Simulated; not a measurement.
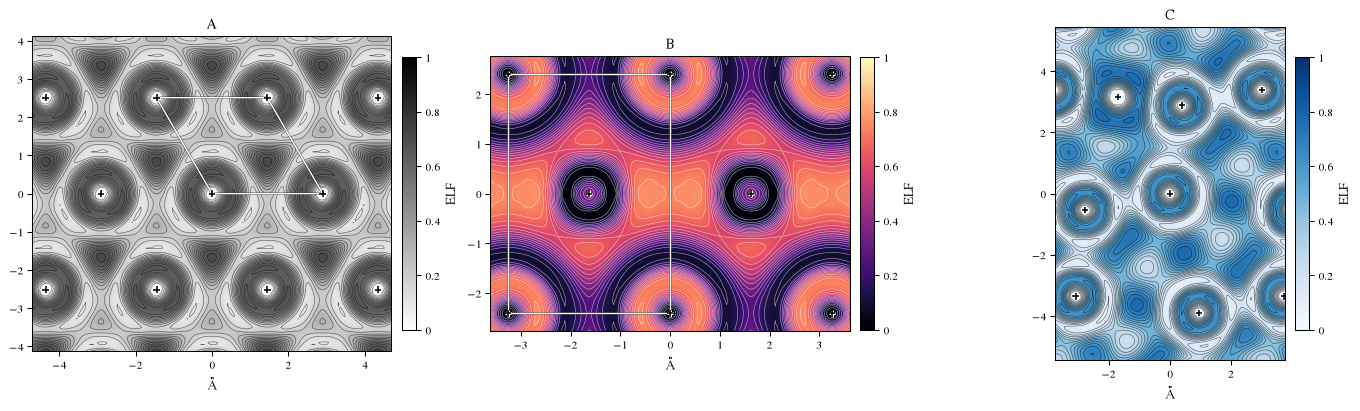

The electron localisation function of 3 systems, each on a plane through atoms (crosses mark nuclei in the plane).

Computed with an electronic-structure code, DFT PBEsol, scalar-relativistic, plane waves, PAW.

System 1: Ti18B (cell with a defect), the (101̄) plane of the calculation cell. Computed without spin polarisation.

```cif
data_structure
_symmetry_space_group_name_H-M 'P 1'
_symmetry_Int_Tables_number 1
_cell_length_a 6.8055
_cell_length_b 6.8055
_cell_length_c 6.8055
_cell_angle_alpha 79.477
_cell_angle_beta 79.477
_cell_angle_gamma 79.477
_cell_volume 301.03
loop_
_atom_site_label
_atom_site_type_symbol
_atom_site_fract_x
_atom_site_fract_y
_atom_site_fract_z
_atom_site_occupancy
Ti1 Ti 0.02798 0.36093 0.36110 1
Ti2 Ti 0.02472 0.02472 0.68944 1
Ti3 Ti 0.36122 0.36123 0.02850 1
Ti4 Ti 0.69183 0.35924 0.69063 1
Ti5 Ti 0.36093 0.02799 0.36111 1
Ti6 Ti 0.02515 0.68004 0.02384 1
Ti7 Ti 0.35922 0.69181 0.69062 1
Ti8 Ti 0.67988 0.02515 0.02383 1
Ti9 Ti 0.69253 0.69252 0.35936 1
Ti10 Ti 0.97525 0.31361 0.97482 1
Ti11 Ti 0.97552 0.97549 0.32294 1
Ti12 Ti 0.30866 0.30863 0.64094 1
Ti13 Ti 0.64023 0.30828 0.30734 1
Ti14 Ti 0.31344 0.97523 0.97482 1
Ti15 Ti 0.97148 0.63835 0.63875 1
Ti16 Ti 0.30832 0.64023 0.30735 1
Ti17 Ti 0.63836 0.97149 0.63875 1
Ti18 Ti 0.63887 0.63887 0.97178 1
B1 B 0.99551 0.99573 0.00840 1
```

System 2: Ti, the (001) plane of the conventional cell. Space group P6₃/mmc; computed without spin polarisation.

```xyz
2
Lattice="2.9004 0.0000 0.0000 -1.4502 2.5119 0.0000 0.0000 0.0000 4.5910" Properties=species:S:1:pos:R:3 pbc="T T T"
Ti    0.0000    1.6746    1.1477
Ti    1.4502    0.8373    3.4432
```

System 3: ScAl, the (101) plane of the conventional cell. Space group P4/mmm; a structure from a database of computed crystals, not necessarily the ambient phase; changed on purpose from its base cell (uniaxial strain along c, a, b and atoms relaxed: +6.0 %).

```
CELL_PARAMETERS angstrom
3.25946 0.00000 0.00000
0.00000 3.25946 0.00000
0.00000 0.00000 3.54507
ATOMIC_POSITIONS crystal
Sc 0.50000 0.50000 0.50000
Al 0.00000 0.00000 0.00000
```

Question: Which map belongs to which system?

Answer: Panel A is system 2, Ti: the plane holds Ti. Ti–Ti (2.90 Å): the ELF is about 0.25 at the midpoint (no shared electron pair shows on this line). Panel B is system 3, ScAl: the plane holds Sc and Al. Sc–Al (2.91 Å): the ELF peaks at about 0.60 in the valence shell of Al, 1.1 Å from its nucleus, and is about 0.30 at the midpoint. Panel C is system 1, Ti18B: the plane holds Ti and B. Ti–B (2.11 Å): the ELF peaks at about 0.70 in the valence shell of B, 0.7 Å from its nucleus, and is about 0.30 at the midpoint.

Wall times: PBEsol cell relaxation (2 runs, 2 atoms), 20 to 45 s each on one thread; PBEsol relaxation (19 atoms), 4.9 min on 4 threads. They ran on various Arm Neoverse and Intel Xeon processors. Launch command of the longest: `dft run input.yaml --threads 4 --pin off --max-ram 10240MiB --backend cpu --events-out ev --progress --plain --runs-dir out`. The times give a sense of scale, and aren't a controlled comparison. The hosts were shared, and the program was a development build.
